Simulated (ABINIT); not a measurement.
## HfS: phonon calculation (part 1 of 2)

HfS (P-6m2, 2 atoms in the cell), computed with Kohn-Sham DFT of a periodic cell, PBE, JTH PAW PBE v2.0, no spin polarisation (ABINIT 10.8.3).

The structure derives from a Materials Project entry.

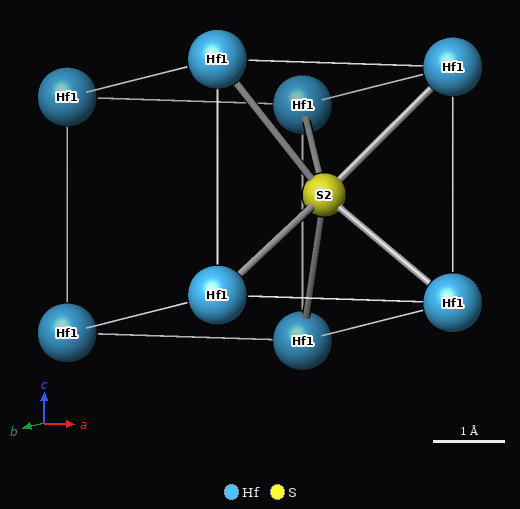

The structure as given in the input (ball-and-stick view of the cell of the calculation, seen at an oblique angle; atoms are numbered from 1 in the order of the input). Near neighbours in the crystal (not all of them lie inside the picture): Hf has 6 S at 2.61 Å; S has 6 Hf at 2.61 Å.

Input file:
```
ndtset 2

pp_dirpath "./"
pseudos "Hf.GGA_PBE-JTH.xml, S.GGA_PBE-JTH.xml"

acell 3*1.0
rprim
     6.4281727745     0.0000000000     0.0000000000
    -3.2140863872     5.5669609335     0.0000000000
     0.0000000000     0.0000000000     6.4999998094
ntypat 2
znucl 72 16
natom 2
typat 1 2
chkprim 0
chksymtnons 0
tolsym 1.0e-6
xred
            0.0            0.0            0.0
            2/3            1/3            1/2

ecut 20.0
pawecutdg 40.0
pawxcdev 0
ecutsm 0.5

ngkpt 12 12 10
nshiftk 1
shiftk 0.0 0.0 0.5

ixc 11

nband 17
occopt 3
tsmear 0.00734986

nstep 80

prteig 0
prtebands 0
prtwf 0
prtden 0
prtpot 0

kptopt1 1
tolvrs1 1.0e-11
prtwf1 1
tolwfr1 1.0e-14
nbdbuf1 4
nline1 6

rfphon2 1
rfatpol2 1 2
rfdir2 1 1 1
getwfk2 1
kptopt2 2
nqpt2 1
qpt2 0.0 0.0 0.0
tolvrs2 1.0e-8
```

File mrgddb.in:
```
merged_DDB
HfS
2
runo_DS1_DDB
runo_DS2_DDB
```

File anaddb.abi:
```
ddb_filepath "merged_DDB"
output_file "anaddb.abo"
outdata_prefix "ana"
asr 2
chneut 0
dipdip 0
dieflag 0
enunit 0
eivec 1
nph1l 1
qph1l 0.0 0.0 0.0 1.0
```

Launch command:
```bash
abinit run.abi > log 2>&1
mrgddb < mrgddb.in > mrgddb.log 2>&1
anaddb anaddb.abi > anaddb.log 2>&1
```

The program's output:
```
.Version 10.8.3 of ABINIT
 DATASET    1 : space group P-6 m 2 (#187); Bravais hP (primitive hexag.)
================================================================================
 Values of the parameters that define the memory need for DATASET  1.
     intxc =       0    ionmov =       0      iscf =      17    lmnmax =      18
     lnmax =       6     mgfft =      30  mpssoang =       3    mqgrid =    3001
     natom =       2  nloc_mem =       2    nspden =       1   nspinor =       1
    nsppol =       1      nsym =      12    n1xccc =       1    ntypat =       2
    occopt =       3   xclevel =       2
       mpw =        1015          nfft =       21870          nkpt =          95
 PAW method is used; the additional fine FFT grid is defined by:
   mgfftf=        40    nfftf =     64000
================================================================================
================================================================================

 DATASET    2 : space group P-6 m 2 (#187); Bravais hP (primitive hexag.)
================================================================================
 Values of the parameters that define the memory need for DATASET  2 (RF).
     intxc =       0      iscf =       7    lmnmax =      18     lnmax =       6
     mgfft =      30  mpssoang =       3    mqgrid =    3001     natom =       2
  nloc_mem =       2    nspden =       1   nspinor =       1    nsppol =       1
      nsym =      12    n1xccc =       1    ntypat =       2    occopt =       3
   xclevel =       2
      nfft =       21870          nkpt =         720
================================================================================
================================================================================

--------------------------------------------------------------------------------
------------- Echo of variables that govern the present computation ------------
--------------------------------------------------------------------------------
 -outvars: echo values of preprocessed input variables --------
            acell      1.0000000000E+00  1.0000000000E+00  1.0000000000E+00 Bohr
              amu      1.78490000E+02  3.20660000E+01
          chkprim           0
      chksymtnons           0
             ecut      2.00000000E+01 Hartree
           ecutsm      5.00000000E-01 Hartree
           getwfk1          0
           getwfk2          1
             iscf1         17
             iscf2          7
              ixc          11
           jdtset        1    2
                       outvar_i_n : Printing only first  50 k-points.
           kptopt1          1
           kptopt2          2
         kptrlatt       12    0    0      0   12    0      0    0   10
          kptrlen      6.49999981E+01
            natom           2
            nband1         17
            nband2         17
           nbdbuf1          4
           nbdbuf2          2
           ndtset           2
            ngfft          27      27      30
          ngfftdg          40      40      40
             nkpt1         95
             nkpt2        720
            nline1          6
            nline2          4
             nqpt1          0
             nqpt2          1
            nstep          80
             nsym          12
           ntypat           2
                       prtocc : prtvol=0, do not print more k-points.
                       prtocc : prtvol=0, do not print more k-points.
           occopt           3
        optdriver1          0
        optdriver2          1
        pawecutdg      4.00000000E+01 Hartree
         pawxcdev           0
           prtden           0
        prtebands           0
           prteig           0
            prtwf1          1
            prtwf2          0
           rfphon1          0
           rfphon2          1
            rprim      6.4281727745E+00  0.0000000000E+00  0.0000000000E+00
                      -3.2140863872E+00  5.5669609335E+00  0.0000000000E+00
                       0.0000000000E+00  0.0000000000E+00  6.4999998094E+00
           shiftk      0.00000000E+00  0.00000000E+00  5.00000000E-01
          spgroup         187
           tolsym      1.00000000E-06
           tolvrs1     1.00000000E-11
           tolvrs2     1.00000000E-08
           tolwfr1     1.00000000E-14
           tolwfr2     0.00000000E+00
           tsmear      7.34986000E-03 Hartree
            typat      1  2
           useylm           1
                       outvars : Printing only first  50 k-points.
           xangst      0.0000000000E+00  0.0000000000E+00  0.0000000000E+00
                       1.7008212689E+00  9.8196961933E-01  1.7198258838E+00
            xcart      0.0000000000E+00  0.0000000000E+00  0.0000000000E+00
                       3.2140863873E+00  1.8556536445E+00  3.2499999047E+00
             xred      0.0000000000E+00  0.0000000000E+00  0.0000000000E+00
                       6.6666666667E-01  3.3333333333E-01  5.0000000000E-01
            znucl       72.00000   16.00000

================================================================================

 chkinp: Checking input parameters for consistency, jdtset=   1.

 chkinp: Checking input parameters for consistency, jdtset=   2.

================================================================================
== DATASET  1 ==================================================================

--- !DatasetInfo
iteration_state: {dtset: 1, }
dimensions: {natom: 2, nkpt: 95, mband: 17, nsppol: 1, nspinor: 1, nspden: 1, mpw: 1015, }
cutoff_energies: {ecut:  20.0, pawecutdg:  40.0, }
electrons: {nelect:   1.80000000E+01, charge:   0.00000000E+00, occopt:   3.00000000E+00, tsmear:   7.34986000E-03, }
meta: {optdriver: 0, ionmov: 0, optcell: 0, iscf: 17, paral_kgb: 0, }
...

 Exchange-correlation functional for the present dataset will be:
  GGA: Perdew-Burke-Ernzerhof functional - ixc=11
  J.P.Perdew, K.Burke, M.Ernzerhof, PRL 77, 3865 (1996)

 Real(R)+Recip(G) space primitive vectors, cartesian coordinates (Bohr,Bohr^-1):
 R(1)=  6.4281728  0.0000000  0.0000000  G(1)=  0.1555652  0.0898156  0.0000000
 R(2)= -3.2140864  5.5669609  0.0000000  G(2)=  0.0000000  0.1796312  0.0000000
 R(3)=  0.0000000  0.0000000  6.4999998  G(3)=  0.0000000  0.0000000  0.1538462
 Unit cell volume ucvol=  2.3260501E+02 bohr^3
 Angles (23,13,12)=  9.00000000E+01  9.00000000E+01  1.20000000E+02 degrees

 Coarse grid specifications (used for wave-functions):

 getcut: wavevector=  0.0000  0.0000  0.0000  ngfft=  27  27  30
         ecut(hartree)=     20.000   => boxcut(ratio)=   2.01110

 Fine grid specifications (used for densities):

 getcut: wavevector=  0.0000  0.0000  0.0000  ngfft=  40  40  40
         ecut(hartree)=     40.000   => boxcut(ratio)=   2.16148

--- Pseudopotential description ------------------------------------------------
- pspini: atom type   1  psp file is ./Hf.GGA_PBE-JTH.xml
 Pseudopotential format is: paw10
 basis_size (lnmax)=  6 (lmn_size= 18), orbitals=   0   0   1   1   2   2
 Spheres core radius: rc_sph= 2.41119446
 Shapefunction is SIN type: shapef(r)=[sin(pi*r/rshp)/(pi*r/rshp)]**2
 Radius for shape functions =  2.41119446
 Compensation charge density is not taken into account in XC energy/potential

- pspini: atom type   2  psp file is ./S.GGA_PBE-JTH.xml
 Pseudopotential format is: paw10
 basis_size (lnmax)=  4 (lmn_size=  8), orbitals=   0   0   1   1
 Spheres core radius: rc_sph= 1.90380259
 Shapefunction is SIN type: shapef(r)=[sin(pi*r/rshp)/(pi*r/rshp)]**2
 Radius for shape functions =  1.40128485
 Compensation charge density is not taken into account in XC energy/potential

   1.72914316E+03                                ecore*ucvol(ha*bohr**3)
--------------------------------------------------------------------------------

================================================================================

--- !BeginCycle
iteration_state: {dtset: 1, }
solver: {iscf: 17, nstep: 80, nline: 6, wfoptalg: 10, }
tolerances: {tolwfr: 1.00E-14, tolvrs: 1.00E-11, }
...

     iter   Etot(hartree)      deltaE(h)  residm     nres2
 ETOT  1  -59.620196045894    -5.962E+01 3.294E+00 1.620E+00
 ETOT  2  -60.473163013948    -8.530E-01 1.021E-03 5.737E-01
 ETOT  3  -60.470481304965     2.682E-03 5.670E-04 6.324E-02
 ETOT  4  -60.470627656557    -1.464E-04 1.324E-05 6.470E-03
 ETOT  5  -60.470646560331    -1.890E-05 6.686E-07 4.860E-04
 ETOT  6  -60.470645814916     7.454E-07 1.139E-07 7.664E-05
 ETOT  7  -60.470645804275     1.064E-08 2.880E-08 3.650E-06
 ETOT  8  -60.470645821603    -1.733E-08 4.273E-10 2.639E-07
 ETOT  9  -60.470645823385    -1.782E-09 7.617E-11 3.924E-08
 ETOT 10  -60.470645823243     1.423E-10 2.211E-11 1.274E-09
 ETOT 11  -60.470645823249    -6.018E-12 2.362E-13 9.491E-11
 ETOT 12  -60.470645823250    -7.461E-13 8.160E-14 4.188E-12
 ETOT 13  -60.470645823250     0.000E+00 9.984E-15 4.784E-13

 At SCF step   13  max residual=  9.98E-15 < tolwfr=  1.00E-14 AND nres2   =  4.78E-13 < tolvrs=  1.00E-11 =>converged.

 Cartesian components of stress tensor (hartree/bohr^3)
  sigma(1 1)=  4.37559013E-06  sigma(3 2)=  0.00000000E+00
  sigma(2 2)=  4.37546533E-06  sigma(3 1)=  0.00000000E+00
  sigma(3 3)= -1.47691557E-05  sigma(2 1)= -2.87088645E-13

--- !ResultsGS
iteration_state: {dtset: 1, }
comment   : Summary of ground state results
lattice_vectors:
- [  6.4281728,   0.0000000,   0.0000000, ]
- [ -3.2140864,   5.5669609,   0.0000000, ]
- [  0.0000000,   0.0000000,   6.4999998, ]
lattice_lengths: [   6.42817,    6.42817,    6.50000, ]
lattice_angles: [ 90.000,  90.000, 120.000, ] # degrees, (23, 13, 12)
lattice_volume:   2.3260501E+02
convergence: {deltae:  0.000E+00, res2:  4.784E-13, residm:  9.984E-15, diffor: null, }
etotal    :  -6.04706458E+01
entropy   :   0.00000000E+00
fermie    :   1.50130133E-01
cartesian_stress_tensor: # hartree/bohr^3
- [  4.37559013E-06,  -2.87088645E-13,   0.00000000E+00, ]
- [ -2.87088645E-13,   4.37546533E-06,   0.00000000E+00, ]
- [  0.00000000E+00,   0.00000000E+00,  -1.47691557E-05, ]
pressure_GPa:   5.9020E-02
xred      :
- [  0.0000E+00,   0.0000E+00,   0.0000E+00, Hf]
- [  6.6667E-01,   3.3333E-01,   5.0000E-01,  S]
cartesian_forces: # hartree/bohr
- [  4.28935065E-26,   2.47645775E-26,  -0.00000000E+00, ]
- [ -4.28935065E-26,  -2.47645775E-26,  -0.00000000E+00, ]
force_length_stats: {min:   4.95291551E-26, max:   4.95291551E-26, mean:   4.95291551E-26, }
...

 Integrated electronic density in atomic spheres:
 ------------------------------------------------
 Atom  Sphere_radius  Integrated_density
    1        2.41119          9.53115705
    2        1.90380          3.67123081

================================================================================

 ----iterations are completed or convergence reached----

 Mean square residual over all n,k,spin=   39.332E-16; max=  99.844E-16
 reduced coordinates (array xred) for    2 atoms
       0.000000000000      0.000000000000      0.000000000000
       0.666666666667      0.333333333333      0.500000000000
 rms dE/dt=  2.2513E-25; max dE/dt=  0.0000E+00; dE/dt below (all hartree)
    1      -0.000000000000      0.000000000000      0.000000000000
    2       0.000000000000      0.000000000000      0.000000000000

 cartesian coordinates (angstrom) at end:
    1      0.00000000000000     0.00000000000000     0.00000000000000
    2      1.70082126886122     0.98196961933232     1.71982588383741

 cartesian forces (hartree/bohr) at end:
    1      0.00000000000000     0.00000000000000    -0.00000000000000
    2     -0.00000000000000    -0.00000000000000    -0.00000000000000
 frms,max,avg= 2.8595671E-26 4.2893507E-26   0.000E+00  0.000E+00  0.000E+00 h/b

 cartesian forces (eV/Angstrom) at end:
    1      0.00000000000000     0.00000000000000    -0.00000000000000
    2     -0.00000000000000    -0.00000000000000    -0.00000000000000
 frms,max,avg= 1.4704485E-24 2.2056728E-24   0.000E+00  0.000E+00  0.000E+00 e/A
 length scales=  1.000000000000  1.000000000000  1.000000000000 bohr
              =  0.529177210544  0.529177210544  0.529177210544 angstroms
 Fermi (or HOMO) energy (hartree) =   0.15013   Average Vxc (hartree)=  -0.43289
 Eigenvalues (hartree) for nkpt=  95  k points:
 kpt#   1, nband= 17, wtk=  0.00139, kpt=  0.0000  0.0000  0.0500 (reduced coord)
  -2.15254   -1.00368   -0.99415   -0.99415   -0.44642   -0.00532    0.00275    0.00275
   0.05115    0.20626    0.22924    0.22924    0.27188    0.27188    0.43191    0.44492
   0.44492
      occupation numbers for kpt#   1
   2.00000    2.00000    2.00000    2.00000    2.00000    2.00000    2.00000    2.00000
   2.00000    0.00096    0.00004    0.00004    0.00000    0.00000    0.00000    0.00000
   0.00000
 prteigrs : prtvol=0 or 1, do not print more k-points.

--- !EnergyTerms
iteration_state     : {dtset: 1, }
comment             : Components of total free energy in Hartree
kinetic             :  9.97637225145507E+00
hartree             :  7.23366438339175E+00
xc                  : -1.27940970588671E+01
Ewald energy        : -5.02158641687760E+01
psp_core            :  7.43381743958715E+00
local_psp           : -4.12112215538971E+00
PAW spherical_terms : -1.79815982281526E+01
internal            : -6.04688275367514E+01
'-kT*entropy'       : -1.81826716542707E-03
total_energy        : -6.04706458039169E+01
total_energy_eV     : -1.64549009951429E+03
...

--- !EnergyTermsDC
iteration_state     : {dtset: 1, }
comment             : '"Double-counting" decomposition of free energy'
band_energy         : -1.12589268723427E+01
Ewald energy        : -5.02158641687760E+01
psp_core            :  7.43381743958715E+00
xc_dc               : -1.22113633708785E+01
PAW spherical_terms :  5.78350941632575E+00
internal            : -6.04688275560843E+01
'-kT*entropy'       : -1.81826716542707E-03
total_energy_dc     : -6.04706458232497E+01
total_energy_dc_eV  : -1.64549010004037E+03
...

--- !EnergyTermsWithPAWCore
iteration_state     : {dtset: 1, }
comment             : 'Components of total free energy, including PAW core contributions'
Total energy        : -1.54777939707169E+04
Total energy DC     : -1.54777939707362E+04
Total energy (eV)   : -4.21172229972893E+05
Total energy DC (eV): -4.21172229973419E+05
...

 Cartesian components of stress tensor (hartree/bohr^3)
  sigma(1 1)=  4.37559013E-06  sigma(3 2)=  0.00000000E+00
  sigma(2 2)=  4.37546533E-06  sigma(3 1)=  0.00000000E+00
  sigma(3 3)= -1.47691557E-05  sigma(2 1)= -2.87088645E-13

-Cartesian components of stress tensor (GPa)         [Pressure=  5.9020E-02 GPa]
- sigma(1 1)=  1.28734306E-01  sigma(3 2)=  0.00000000E+00
- sigma(2 2)=  1.28730635E-01  sigma(3 1)=  0.00000000E+00
- sigma(3 3)= -4.34523564E-01  sigma(2 1)= -8.44643956E-09

================================================================================
== DATASET  2 ==================================================================
```

The PBE phonon run behind this took 10 min of wall time on one thread of AMD EPYC 7R43 (Zen 3). The host was shared with other jobs, which can slow a run.
